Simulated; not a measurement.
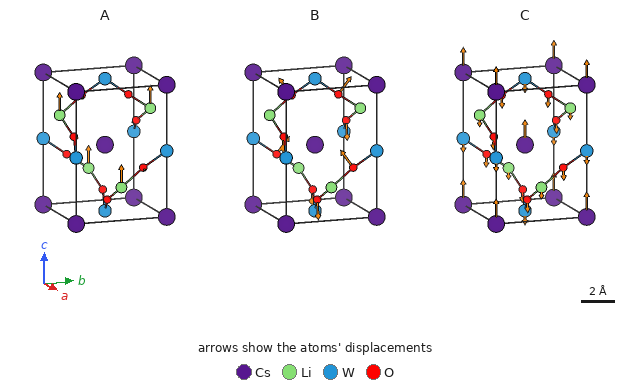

Modes of crystalline CsLiWO4, space group I-4 (No. 82), at the zone centre. Displacements are drawn as orange arrows; their common scale and sign are arbitrary. A ball-and-stick model of the conventional cell (2 times the calculation's cell), seen slightly off an axis. Lengths and directions refer to the drawn axes. Only the shorter bonds are drawn.

Computed with DFT PBE, scalar-relativistic, plane waves, PAW.

Frequencies are those without the non-analytic (LO–TO) term.

Which are infrared-active and which Raman-active?

A is B, infrared- and Raman-active by symmetry (407 cm⁻¹). B is A, Raman-active by symmetry (306 cm⁻¹). C is B, infrared- and Raman-active by symmetry (47 cm⁻¹).

The PBE phonon run behind this took 8.1 min of wall time on 2 threads of Arm Neoverse N1, with a peak memory of 0.73 GiB. The host was shared with other jobs. The program was a development build.
